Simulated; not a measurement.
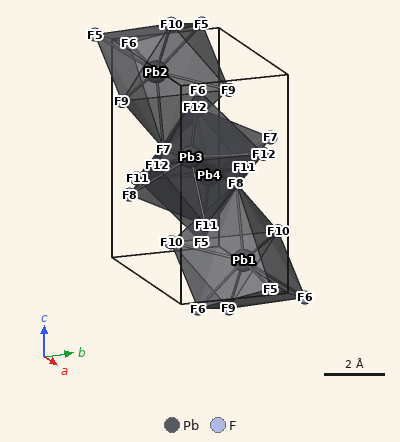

Fig. 1: The structure as given in the input (polyhedral view of the cell of the calculation, seen slightly off an axis; polyhedra are completed across the faces of the cell; atoms are numbered from 1 in the order of the input).

## PbF$_{2}$: one change and its effect

System: PbF$_{2}$ (Pnma, 12 atoms in the cell).
Method of run 1: DFT, PBE, plane waves, PAW, no spin polarisation.

The structure derives from an entry of the Crystallography Open Database. The geometry comes from this level: r2scan-rvv10. Text and figures count atoms from 1; the logs count them from 0 in places.

## The input, run 1
```yaml
crystal:
  lattice:
    - [6.3496555438, 0.0, 0.0]
    - [0.0, 3.858129335, 0.0]
    - [0.0, 0.0, 7.6156102559]
  atoms:
    - { symbol: Pb, position: [0.745422941, 0.75, 0.1082762806] }
    - { symbol: Pb, position: [0.254577059, 0.25, 0.8917237194] }
    - { symbol: Pb, position: [0.754577059, 0.25, 0.6082762806] }
    - { symbol: Pb, position: [0.245422941, 0.75, 0.3917237194] }
    - { symbol: F, position: [0.1404161022, 0.75, 0.0624382356] }
    - { symbol: F, position: [0.8595838978, 0.25, 0.9375617644] }
    - { symbol: F, position: [0.3595838978, 0.25, 0.5624382356] }
    - { symbol: F, position: [0.6404161022, 0.75, 0.4375617644] }
    - { symbol: F, position: [0.5312677637, 0.75, 0.8427493722] }
    - { symbol: F, position: [0.4687322363, 0.25, 0.1572506278] }
    - { symbol: F, position: [0.9687322363, 0.25, 0.3427493722] }
    - { symbol: F, position: [0.0312677637, 0.75, 0.6572506278] }
kpoints:
  mp_grid: { grid: [4, 6, 4] }
  band_path:
    path:
      - [0.0, 0.0, 0.0]
      - [0.5, 0.0, 0.0]
      - [0.5, 0.5, 0.0]
      - [0.0, 0.5, 0.0]
      - [0.0, 0.0, 0.5]
      - [0.5, 0.0, 0.5]
      - [0.5, 0.5, 0.5]
      - [0.0, 0.5, 0.5]
      - [0.0, 0.4, 0.0]
      - [0.0, 0.0, 0.1]
    npoints: 1
hamiltonian:
  xc: pbe
scf:
  occupations: { method: fixed }
  n_extra_bands: 7
output:
  forces: true
  stress: true
  eigenvalues: true
```

Command:
```bash
dft run input.yaml --threads 2 --pin off --max-ram 3686MiB --backend cpu --events-out ev --progress --plain --runs-dir out
```

Hardware: 2 threads of Arm Neoverse N1, 54 GiB of memory available, shared host.

## Output, shortened to warnings, some set-up lines, iterations and results (run 1)
```
Basis set: ecut = 420 eV, 3661 PW (Γ), exchange–correlation on 90×54×108 points (8 copies of the dense FFT grid, shifted against one another)
Symmetry: 8 space group operations
k-points: 36 of 96
Initial density: superposition of atomic densities (neutral atoms: chi_scale 0, normalization atom), corrected by the library's trained network
[...]
SCF iter   1: F=—  HF=-54098.352348 eV  |F-HF|=—  |Δ(HF+E_count)|=         —  Δρ=1.31e-3  dr2=2.48e-3  ethr=1.77e-3  ⟨swp⟩=5.0  Hψ=7496  notcnv=0  defer=151
SCF iter   2: F=—  HF=-54098.356057 eV  |F-HF|=—  |Δ(HF+E_count)|=   3.71e-3  Δρ=7.48e-4  dr2=5.59e-4  ethr=2.21e-6  ⟨swp⟩=2.4  Hψ=4885  notcnv=0  defer=177
SCF iter   3: F=—  HF=-54098.356324 eV  |F-HF|=—  |Δ(HF+E_count)|=   2.67e-4  Δρ=3.20e-4  dr2=1.26e-4  ethr=4.99e-7  ⟨swp⟩=2.0  Hψ=3348  notcnv=0  defer=175
SCF iter   4: F=—  HF=-54098.356453 eV  |F-HF|=—  |Δ(HF+E_count)|=   1.29e-4  Δρ=7.76e-5  dr2=1.03e-5  ethr=1.12e-7  ⟨swp⟩=2.5  Hψ=3829  notcnv=0  defer=159
SCF iter   5: F=—  HF=-54098.356542 eV  |F-HF|=—  |Δ(HF+E_count)|=   8.86e-5  Δρ=2.11e-5  dr2=7.75e-7  ethr=9.23e-9  ⟨swp⟩=2.3  Hψ=3434  notcnv=0  defer=126
SCF iter   6: F=—  HF=-54098.356542 eV  |F-HF|=—  |Δ(HF+E_count)|=   6.67e-7  Δρ=1.89e-5  dr2=4.24e-7  ethr=6.92e-10  ⟨swp⟩=2.0  Hψ=4190  notcnv=0  defer=126
SCF iter   7: F=-54098.356542 eV  HF=-54098.356542 eV  |F-HF|=5.73e-9  |Δ(HF+E_count)|=   6.47e-8  Δρ=4.84e-6  dr2=2.83e-8  ethr=8.93e-11  ⟨swp⟩=10.5  Hψ=13456  notcnv=0
SCF 1 converged in 7 iterations: F = -54098.356542 eV  dr2 = 2.83e-8
NSCF: frozen V_eff on 10 k-points
SCF converged after 7 iterations
Free energy (F): -54098.356542 eV
Harris-Foulkes:  -54098.356542 eV  (|F-HF|=5.73e-9)
Internal energy: -54098.356542 eV  (E = F + TS)
E sigma→0 (E₀):  -54098.356542 eV
Fermi energy:    6.512801 eV
--- Per-component energies (eV) ---
  E_band       = -354.256741
  E_kinetic    = 2798.496463
  E_local      = -8120.736729  (includes V_loc(G=0)·N_el)
  E_nonlocal   = 1988.517966
  E_hartree    = 3085.328757
  E_xc         = -1528.275775
  E_vxc        = -1355.082995  (∫ρ·V_xc dr)
  E_paw        = -43208.228530  (= ΣΔE_a)
  E_vpaw       = -1836.127064  (= ΣTr[D̂ρ^β])
  E_aug_tail   = 0.016587  (compensation charges beyond the density's cutoff)
  E_ewald      = -9113.475281
  E_smearing   = -0.000000  (= −TS)
  E_closure    = -0.000000  (closes the sum)
  Σ components = -54098.356542   (vs F -54098.356542, Δ=0.00e0)
--- Forces (eV/Å), atoms counted from 1 ---
  atom   1  Pb    -0.03176519     0.00000000     0.08833376
  atom   2  Pb     0.03176519    -0.00000000    -0.08833376
  atom   3  Pb     0.03176519     0.00000000     0.08833376
  atom   4  Pb    -0.03176519    -0.00000000    -0.08833376
  atom   5  F     -0.00028516     0.00000000     0.06690353
  atom   6  F      0.00028516    -0.00000000    -0.06690353
  atom   7  F      0.00028516     0.00000000     0.06690353
  atom   8  F     -0.00028516    -0.00000000    -0.06690353
  atom   9  F     -0.01820450    -0.00000000    -0.06611632
  atom  10  F      0.01820450     0.00000000     0.06611632
  atom  11  F      0.01820450    -0.00000000    -0.06611632
  atom  12  F     -0.01820450     0.00000000     0.06611632
  max |Σ_I F_I| component: 1.39e-17 eV/Å
--- Stress (GPa, compression-positive) ---
        5.069500      -0.000000       0.000000
       -0.000000       5.038227       0.000000
        0.000000       0.000000       4.956008
  P = ⅓ Tr σ = 5.0212 GPa (50.212 kbar)
```

For run 2 the input was changed thus:
```diff
-  xc: pbe
+  xc: r2scan
```

Predict how the results change.

The total energies belong to different methods, so their difference says nothing on which is more stable or more accurate. The gap on the mesh goes from 4.26 to 4.70 eV. The pressure goes from 5.02 to 1.44 GPa. The largest force goes from 0.094 to 0.007 eV/Å. The functional changes from PBE to r2SCAN. The SCF takes 8 iterations against 7. The default cutoff goes from 420 to 500 eV with the change. The plane waves at Γ go from 3661 to 4719. On the same kind of shared host run 2 took about 1.9 times as long.

## Output, shortened to warnings, some set-up lines, iterations and results (run 2)
```
Basis set: ecut = 500 eV, 4719 PW (Γ), exchange–correlation on 192×120×240 points (64 copies of the dense FFT grid, shifted against one another)
Symmetry: 8 space group operations
k-points: 36 of 96
Initial density: superposition of atomic densities (neutral atoms: chi_scale 0, normalization atom), corrected by the library's trained network
[...]
SCF iter   1: F=—  HF=-54168.810516 eV  |F-HF|=—  |Δ(HF+E_count)|=         —  Δρ=9.22e-3  dr2=1.45e-1  dr2_τ=2.26e-1  ethr=1.77e-3  ⟨swp⟩=5.0  Hψ=7554  notcnv=0  defer=165
SCF iter   2: F=—  HF=-54168.931492 eV  |F-HF|=—  |Δ(HF+E_count)|=   1.21e-1  Δρ=4.05e-3  dr2=1.86e-2  dr2_τ=2.60e-3  ethr=1.29e-4  ⟨swp⟩=2.1  Hψ=4921  notcnv=0  defer=160
SCF iter   3: F=—  HF=-54168.929122 eV  |F-HF|=—  |Δ(HF+E_count)|=   2.37e-3  Δρ=1.42e-3  dr2=2.85e-3  dr2_τ=2.96e-4  ethr=1.66e-5  ⟨swp⟩=3.0  Hψ=3978  notcnv=0  defer=174
SCF iter   4: F=—  HF=-54168.928840 eV  |F-HF|=—  |Δ(HF+E_count)|=   2.82e-4  Δρ=4.69e-4  dr2=2.04e-4  dr2_τ=3.42e-5  ethr=2.54e-6  ⟨swp⟩=2.0  Hψ=3219  notcnv=0  defer=174
SCF iter   5: F=—  HF=-54168.928866 eV  |F-HF|=—  |Δ(HF+E_count)|=   2.67e-5  Δρ=1.71e-4  dr2=3.21e-5  dr2_τ=4.65e-6  ethr=1.82e-7  ⟨swp⟩=2.0  Hψ=4044  notcnv=0  defer=143
SCF iter   6: F=—  HF=-54168.928884 eV  |F-HF|=—  |Δ(HF+E_count)|=   1.81e-5  Δρ=4.54e-5  dr2=2.11e-6  dr2_τ=3.92e-7  ethr=2.87e-8  ⟨swp⟩=2.0  Hψ=4188  notcnv=0  defer=108
SCF iter   7: F=—  HF=-54168.928886 eV  |F-HF|=—  |Δ(HF+E_count)|=   2.00e-6  Δρ=1.18e-5  dr2=2.37e-7  dr2_τ=1.33e-8  ethr=1.89e-9  ⟨swp⟩=2.0  Hψ=4188  notcnv=0  defer=108
SCF iter   8: F=-54168.928886 eV  HF=-54168.928886 eV  |F-HF|=3.22e-9  |Δ(HF+E_count)|=   2.23e-8  Δρ=2.12e-6  dr2=8.26e-9  dr2_τ=5.13e-10  ethr=8.93e-11  ⟨swp⟩=11.7  …
SCF 1 converged in 8 iterations: F = -54168.928886 eV  dr2 = 8.26e-9
NSCF: frozen V_eff on 10 k-points
SCF converged after 8 iterations
Free energy (F): -54168.928886 eV
Harris-Foulkes:  -54168.928886 eV  (|F-HF|=3.22e-9)
Internal energy: -54168.928886 eV  (E = F + TS)
E sigma→0 (E₀):  -54168.928886 eV
Fermi energy:    6.123491 eV
--- Per-component energies (eV) ---
  E_band       = -444.654219
  E_kinetic    = 2808.401189
  E_local      = -8142.695321  (includes V_loc(G=0)·N_el)
  E_nonlocal   = 1986.402707
  E_hartree    = 3102.054367
  E_xc         = -1475.266168
  E_vxc        = -1517.823435  (∫ρ·V_xc dr)
  E_paw        = -43337.969549  (= ΣΔE_a)
  E_vpaw       = -1892.635484  (= ΣTr[D̂ρ^β])
  E_aug_tail   = 0.008292  (compensation charges beyond the density's cutoff)
  E_vtau       = 109.582287  (kinetic-family band-sum trace: ∫τ·v_τ [+ j·A + Jᵃ·Aᵃ] dr)
  E_ewald      = -9113.475281
  E_core_change = 3.610877  (= ΣΔE_core)
  E_smearing   = -0.000000  (= −TS)
  E_closure    = -0.000000  (closes the sum)
  Σ components = -54168.928886   (vs F -54168.928886, Δ=0.00e0)
--- Forces (eV/Å), atoms counted from 1 ---
  atom   1  Pb    -0.00233225     0.00000000    -0.00633070
  atom   2  Pb     0.00233225    -0.00000000     0.00633070
  atom   3  Pb     0.00233225    -0.00000000    -0.00633070
  atom   4  Pb    -0.00233225     0.00000000     0.00633070
  atom   5  F      0.00041314    -0.00000000     0.00050999
  atom   6  F     -0.00041314     0.00000000    -0.00050999
  atom   7  F     -0.00041314    -0.00000000     0.00050999
  atom   8  F      0.00041314     0.00000000    -0.00050999
  atom   9  F     -0.00053854    -0.00000000     0.00697517
  atom  10  F      0.00053854     0.00000000    -0.00697517
  atom  11  F      0.00053854    -0.00000000     0.00697517
  atom  12  F     -0.00053854     0.00000000    -0.00697517
  max |Σ_I F_I| component: 1.73e-18 eV/Å
--- Stress (GPa, compression-positive) ---
        1.459881      -0.000000       0.000000
       -0.000000       1.447015       0.000000
        0.000000       0.000000       1.412929
  P = ⅓ Tr σ = 1.4399 GPa (14.399 kbar)
```

## The two runs side by side

| quantity | run 1 | run 2 |
| --- | --- | --- |
| outcome | converged | converged |
| free energy per atom (eV) | −4508.1964 | −4514.0774 |
| gap on the mesh (eV) | 4.26 | 4.70 |
| pressure (GPa) | 5.02 | 1.44 |
| largest force (eV/Å) | 0.094 | 0.007 |
| SCF iterations | 7 | 8 |
| irreducible k-points | 36 | 36 |
| plane waves at Γ | 3661 | 4719 |
| wall time (shared host) | 39 s | 74 s |

For both runs: Spin–orbit coupling is left out, which matters for Pb. For run 1: The cell is under a pressure of 5.0 GPa at this level, so it is not at its volume of zero pressure.
